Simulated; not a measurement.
Ti$_{17}$InO$_{36}$ (charge −1): single-point calculation (part 2 of 3)

Ti$_{17}$InO$_{36}$ (defect cell, 54 atoms in the cell, total charge −1); DFT PBE, scalar-relativistic, plane waves, PAW, spin-polarised; cutoff 420 eV, 2×1×2 k-mesh, Gaussian smearing of 0.05 eV, collinear spins. The structure derives from a Materials Project entry.

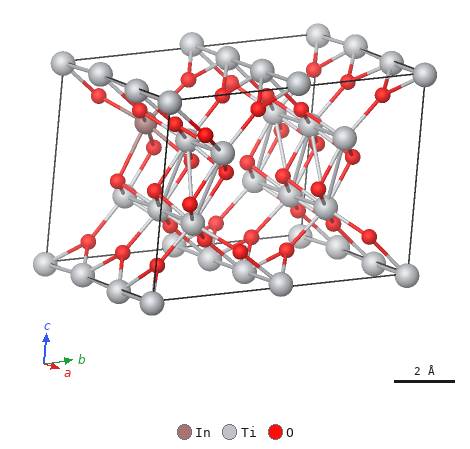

The structure (ball-and-stick view of the cell of the calculation, seen slightly off an axis). An atom can appear more than once, as a periodic image.

```
WARN: the starting moments were not kept: the SCF closed with an absolute magnetisation of 2.4e-6 μB, where they sum to 1.4 μB in size (7 sites). That is at most 0.1 of that sum. Measured as dr2_m measures the in/out step, that magnetisation stands 2.6e-13 eV from none, at or under the dr2_threshold of 1.0e-7 eV: it is no larger than a step whose dr2_m would equal this threshold. The system may hold no moment; this SCF shows only that its start led to no more than that. To try another start: raise the starting moments (crystal.atoms[].spin, magnetization.per_species, magnetization.initial_magnetization, or on a non-collinear deck that types none of these the spinor_matrix: blocks that start its atoms; where the total moment is fixed, keep their sum and leave initial_magnetization as it is; typed ones take the place of any that the run laid by itself, positive ones on a crystal's lanthanoids without a Hubbard term where scf.initial_density.shell_occupations: [] is typed) or, if the notice of its spin-set hold's release reads "site moments contracting" or "site moments show no strong build", lengthen the hold (scf.mixing.spin_hold: { on: { confirm: 4 } }). Each may lead to a state that holds a moment. A second SCF, from the converged charge density, with the starting moments and any scf.initial_density.shell_occupations laid on it anew, would have followed, and was not run: the deck does not ask for one (magnetization.retry_lost_moments is false, the default). To let it run, set magnetization.retry_lost_moments: true and run the deck again, where that key's refused combinations let it; where memory then withholds it, that run's warning says so.
SCF converged after 16 iterations
Magnetization: 0.0000 μB (217.0000 up, 217.0000 down)
Absolute magnetization: 0.0000 μB (∫|ρ↑−ρ↓|, with the PAW one-centre terms)
Spin contamination: 0.0000 ħ² per cell (⟨S²⟩ above its minimum at these occupations)
Per-site moments (μB) at R_I (Å): [(-7.13538479309029e-9, 0.8583335695377569), (3.0005213092099144e-8, 0.7935738315175925), (-4.2848509549647555e-8, 0.7716548769392755), (3.4246468447607e-8, 0.8049321615487219), (-4.3422725519260194e-8, 0.7765249618481754), (3.367828519192191e-8, 0.79562483523099), (-4.330625670339195e-8, 0.7874338350783583), (2.8861970295088995e-8, 0.7975170881611608), (-3.9263911644192334e-8, 0.7880365561241988), (2.9348271880797384e-8, 0.7948557711178836), (1.4235801318051967e-8, 0.7765582500901634), (3.128399766620197e-8, 0.796136966526851), (-1.1311014935080304e-8, 0.7814932963388442), (-1.278333183583583e-8, 0.7867084024758894), (-8.213400790385975e-9, 0.7795316793183114), (-1.5209646498958193e-8, 0.7856079922181202), (1.7199217672112938e-8, 0.7730458357672194), (1.7849263035918162e-8, 0.7823244696770999), (1.136788743747885e-7, 0.7856079922181202), (-1.969621232046804e-8, 0.7924808344506151), (-5.477228255739272e-9, 0.8000319001053114), (-2.2106881404852456e-8, 0.7951959225724804), (-5.788364734472131e-9, 0.7960307576767128), (-2.0500826331823523e-8, 0.8012785856637854), (1.150413113826756e-7, 0.7765249618481754), (-3.009511476820217e-8, 0.7975170881611608), (1.255122200871329e-7, 0.7716548769392755), (-3.048671935306999e-8, 0.8046304868827108), (-5.367099587436543e-9, 0.7837063297419339), (-3.6418692808109134e-8, 0.8011676589429133), (-7.560933202514377e-9, 0.7963158845686024), (-2.0827227434090566e-8, 0.8072532499295104), (-2.497749804429688e-8, 0.7823244696770999), (-1.5247750823501907e-8, 0.7948557711178836), (-1.63993966154852e-8, 0.7867084024758894), (-1.809172940965657e-8, 0.8073545638858733), (1.1875392998230975e-7, 0.7814932963388442), (-1.8309054795535484e-8, 0.8015996742405012), (1.0632042729102094e-7, 0.7795316793183114), (-1.6721805603913878e-8, 0.8068020725847843), (-1.9615215840802384e-8, 0.7730458357672194), (-2.517175220877235e-8, 0.8006803893467744), (1.3748743461933718e-7, 0.7874338350783583), (-2.574969706854149e-8, 0.7935738315175925), (-1.9436033028238196e-8, 0.7845632827849361), (-3.355604255523813e-8, 0.8049321615487219), (-1.1807352988998355e-8, 0.7828450861237741), (-3.1667576875064014e-8, 0.79562483523099), (-1.612266997362709e-8, 0.8022432464652396), (-7.845670147600774e-9, 0.8037422747201733), (-1.96228773275732e-8, 0.8051294575152107), (-1.7330100526608085e-8, 0.7992792298602706), (-1.9246971830623442e-8, 0.7765582500901634), (-1.72587055387848e-8, 0.8004918136990703)]
Free energy (F): -68577.562290 eV
Harris-Foulkes:  -68577.562290 eV  (|F-HF|=1.16e-8)
Internal energy: -68577.562290 eV  (E = F + TS)
E sigma→0 (E₀):  -68577.562290 eV
Fermi energy:    9.259370 eV
--- Per-component energies (eV) ---
  E_band       = -3647.994397
  E_kinetic    = 11224.145221
  E_local      = -31168.620805  (includes V_loc(G=0)·N_el)
  E_nonlocal   = 2145.008068
  E_hartree    = 12096.635017
  E_xc         = -4561.837573
  E_vxc        = -5606.399117  (∫ρ·V_xc dr)
  E_paw        = -27619.581113  (= ΣΔE_a)
  E_vpaw       = -4435.497869  (= ΣTr[D̂ρ^β])
  E_aug_tail   = 0.091512  (compensation charges beyond the density's cutoff)
  E_ewald      = -30693.402618
  E_smearing   = -0.000000  (= −TS)
  E_closure    = -0.000000  (closes the sum)
  E_deformation_potential = -17.910207  (in the stress; not in F)
  Σ components = -68577.562290   (vs F -68577.562290, Δ=0.00e0)
--- Forces (eV/Å), atoms counted from 1 ---
  atom   1  In    -0.00049729    -0.05201670     0.11711527
  atom   2  Ti     0.00770735    -0.04508565     0.20092004
  atom   3  Ti     0.01989235    -0.07131039     0.31684427
  atom   4  Ti     0.12703318    -0.04872178     0.26167169
  atom   5  Ti    -0.01665581    -0.03968618     0.35322150
  atom   6  Ti    -0.13568519    -0.04331607     0.32739514
  atom   7  Ti     0.00888627     0.01709341    -0.16373457
  atom   8  Ti    -0.02359517     0.03544389    -0.14172029
  atom   9  Ti     0.07014446    -0.02678471    -0.27153243
  atom  10  Ti     0.14213756     0.03969439    -0.22538467
  atom  11  Ti    -0.07250562    -0.02670488    -0.26620029
  atom  12  Ti    -0.11566818     0.05322085    -0.20797943
  atom  13  Ti    -0.14761173     0.06863009    -0.09557890
  atom  14  Ti    -0.18054080    -0.04368657    -0.04040764
  atom  15  Ti     0.14646933     0.08987471    -0.08263803
  atom  16  Ti     0.15777188    -0.05253550    -0.04825616
  atom  17  Ti    -0.01587637    -0.01137457    -0.02264059
  atom  18  Ti     0.02534492    -0.04817037    -0.09494569
  atom  19  O      0.01459310    -0.03701897    -0.01938294
  atom  20  O      0.00106592    -0.01402228    -0.01538856
  atom  21  O     -0.04219029     0.00474766    -0.01138173
  atom  22  O     -0.00781055    -0.01829533     0.00657975
  atom  23  O      0.04359691    -0.00318341    -0.03283768
  atom  24  O      0.02476566    -0.00152394     0.01646468
  atom  25  O      0.00785617     0.01967671     0.00891902
  atom  26  O      0.01609817     0.03131454    -0.04326927
  atom  27  O     -0.02084746     0.02054316     0.01806999
  atom  28  O     -0.03409459     0.02720934    -0.00680160
  atom  29  O      0.00489018     0.01861998    -0.03701786
  atom  30  O      0.00507748     0.02755372    -0.03073876
  atom  31  O     -0.04839464    -0.05918218     0.10483936
  atom  32  O     -0.04223369    -0.08130545     0.12245399
  atom  33  O     -0.01099683    -0.09594639     0.14019276
  atom  34  O     -0.01109215    -0.16680369     0.23343577
  atom  35  O      0.05705249    -0.06488184     0.09992284
  atom  36  O      0.05082305    -0.08908796     0.13464907
  atom  37  O      0.05737125     0.09523945    -0.11274883
  atom  38  O      0.06474135     0.09718559    -0.13452287
  atom  39  O     -0.05257555     0.08854041    -0.11083986
  atom  40  O     -0.05961099     0.08002105    -0.10704863
  atom  41  O      0.00037999     0.11550558    -0.14048572
  atom  42  O      0.00165192     0.17305428    -0.19574890
  atom  43  O     -0.02517994    -0.01094374     0.03784289
  atom  44  O     -0.01690380    -0.03152147     0.00819818
  atom  45  O     -0.00460921     0.02633134     0.00513172
  atom  46  O     -0.01169635    -0.02622402     0.01879169
  atom  47  O      0.01668972     0.01175139    -0.02396134
  atom  48  O      0.03158587    -0.03065053    -0.01406947
  atom  49  O      0.01852997     0.01150435     0.03755053
  atom  50  O      0.00797344     0.01546961     0.01952395
  atom  51  O     -0.04197352     0.01469785     0.03317268
  atom  52  O     -0.06491110     0.02219286     0.02099809
  atom  53  O      0.02218552     0.03864483     0.05748210
  atom  54  O      0.05144221    -0.00382079    -0.00410111
  max |Σ_I F_I| component: 4.44e-5 eV/Å
--- Band table (eV; the first three rows and the last of 8) ---
  k-point 0 ↑: bands = ["-48.5421", "-48.5175", "-48.5113", "-48.4976", "-48.4891", "-48.4748", "-48.4435", "-48.4331", "-48.4167", "-48.4114", ... 62 levels left out ..., "-8.9882", "-8.9276", "-8.9129", "-8.8566", "-8.8465", "-8.8194", "-8.7872", "-8.7129", "-8.6935", "-8.6475", "-8.5953", "-8.5903", "-8.5529", "-8.5267", "-8.4406", "-8.4190", "-8.4018", "-8.3803", "-8.3718", "-8.3548", "-8.3118", "-8.3105", "-8.2786", "-8.2644", "-8.2547", "-8.2453", "-8.2255", "-8.2206", "-8.1955",
      "-8.1711", "-8.0620", "-7.9553", "-4.3892", "-4.3790", "-4.3187", "-4.0571", "-4.0080", "2.3739", "3.0011", "3.1232", "3.2164", "3.3713", "3.5432", "3.5774", "3.6007", "3.6511", "3.6884", "3.6949", "3.7283", "3.7353", "3.7489", "3.7763", "3.8392", "3.8958", "3.9001", "3.9291", "3.9670", "3.9857", "4.0138", "4.0526", "4.0833", "4.1133", "4.1394", "4.2444", "4.2505", "4.2995", "4.3486", "4.3749", "4.4332",
      "4.4571", "4.5161", "4.5544", "4.6460", "4.6742", "4.7086", "4.7379", "4.7563", "4.7783", "4.8108", "4.8485", "4.8966", "4.9961", "5.0584", "5.0688", "5.1089", "5.1433", "5.1889", "5.2206", "5.2540", "5.2585", "5.3108", "5.3769", "5.5352", "5.6694", "5.6899", "5.7387", "5.7997", "5.8284", "5.9200", "5.9642", "5.9930", "6.0217", "6.0472", "6.1181", "6.1245", "6.1407", "6.1901", "6.2294", "6.2662",
      "6.2909", "6.3714", "6.3964", "6.4276", "6.4431", "6.4735", "6.5087", "6.5479", "6.5820", "6.6766", "6.7818", "6.8211", "6.8649", "6.9239", "6.9449", "6.9882", "7.0147", "7.0464", "7.0679", "7.1259", "7.1713", "7.1799", "7.2139", "7.2317", "7.2536", "7.2774", "7.3418", "7.3630", "7.3824", "7.4245", "7.4740", "7.5585", "7.5841", "7.7097", "7.7698", "8.0761", "10.4427", "10.5257", "10.6272", "10.6959",
      "10.7563", "10.7930", "10.8077", "10.8455", "10.8659", "10.8987", "10.9206", "10.9545", "10.9810", "11.0287", "11.1160", "11.1444", "11.2014", "11.2127", "11.2274", "11.2488", "11.3020", "11.3316", "11.3803", "11.3923", "11.4201", "11.4417", "11.4572", "11.4961", "11.5082", "11.5475", "11.5582", "11.5815", "11.6127", "11.6744", "11.7005", "11.7700", "11.8009", "11.8137", "11.8439", "11.8917", "11.9121", "11.9332", "11.9946", "12.0084",
      "12.0552", "12.0608", "12.1415", "12.1813", "12.2089", "12.2637", "12.6743", "13.3001", "13.4617", "13.4823", "13.5174"]
  k-point 1 ↑: bands = ["-48.5420", "-48.5175", "-48.5113", "-48.4976", "-48.4891", "-48.4751", "-48.4434", "-48.4330", "-48.4167", "-48.4114", ... 62 levels left out ..., "-8.9723", "-8.9378", "-8.8918", "-8.8703", "-8.8655", "-8.8234", "-8.7807", "-8.7455", "-8.7053", "-8.6690", "-8.6355", "-8.5603", "-8.5063", "-8.4543", "-8.4457", "-8.4260", "-8.3947", "-8.3818", "-8.3527", "-8.3464", "-8.3299", "-8.3186", "-8.3026", "-8.2822", "-8.2511", "-8.2471", "-8.2018", "-8.1535", "-8.1355",
      "-8.0823", "-8.0722", "-8.0117", "-4.3899", "-4.3789", "-4.3178", "-4.0573", "-4.0067", "2.3493", "2.9579", "3.1501", "3.3086", "3.4063", "3.5057", "3.5468", "3.5824", "3.6074", "3.6665", "3.6807", "3.7303", "3.7547", "3.8023", "3.8407", "3.8503", "3.9068", "3.9229", "3.9376", "3.9778", "4.0085", "4.0651", "4.0785", "4.0943", "4.1115", "4.1624", "4.2302", "4.2338", "4.2841", "4.3070", "4.3299", "4.3679",
      "4.4317", "4.4515", "4.4927", "4.5317", "4.6185", "4.6572", "4.7150", "4.7681", "4.7778", "4.8331", "4.8762", "4.9165", "4.9910", "5.0100", "5.0562", "5.0881", "5.0992", "5.1516", "5.1576", "5.2129", "5.4479", "5.4687", "5.5063", "5.5540", "5.6054", "5.6618", "5.7500", "5.7908", "5.8263", "5.9299", "5.9601", "5.9871", "6.0270", "6.0495", "6.1237", "6.1590", "6.2284", "6.2488", "6.2803", "6.3525",
      "6.3589", "6.3831", "6.3994", "6.4296", "6.4473", "6.4928", "6.5218", "6.5537", "6.6033", "6.6605", "6.7274", "6.7529", "6.7806", "6.8349", "6.8940", "6.9787", "7.0490", "7.0738", "7.1280", "7.1439", "7.1555", "7.1833", "7.2183", "7.2360", "7.2817", "7.3075", "7.3173", "7.3711", "7.3949", "7.4202", "7.4508", "7.4902", "7.5703", "7.7383", "7.7665", "7.9818", "10.4994", "10.5341", "10.5645", "10.6558",
      "10.7109", "10.7245", "10.7872", "10.8100", "10.8630", "10.9008", "10.9080", "10.9585", "11.0077", "11.0206", "11.1074", "11.1460", "11.1670", "11.1861", "11.2337", "11.2641", "11.2845", "11.3445", "11.3700", "11.3803", "11.4172", "11.4468", "11.4672", "11.4786", "11.5027", "11.5335", "11.5533", "11.5707", "11.6242", "11.6429", "11.6716", "11.7364", "11.7741", "11.8098", "11.8690", "11.9228", "11.9559", "12.0211", "12.0315", "12.0549",
      "12.0776", "12.1314", "12.1431", "12.2325", "12.2736", "12.3865", "12.6221", "13.2100", "13.4028", "13.4873", "13.5179"]
```

Time and hardware: the run behind this (54 atoms in its input) took 75 s of wall time on 8 threads of Intel Xeon Platinum 8488C (Sapphire Rapids), with a peak memory of 5.1 GiB. Launch command: `dft run input.yaml --threads 8 --pin off --max-ram 16384MiB --backend cpu --events-out ev --progress --plain --runs-dir out`. The host was shared, so the time is rough. The program was a development build.
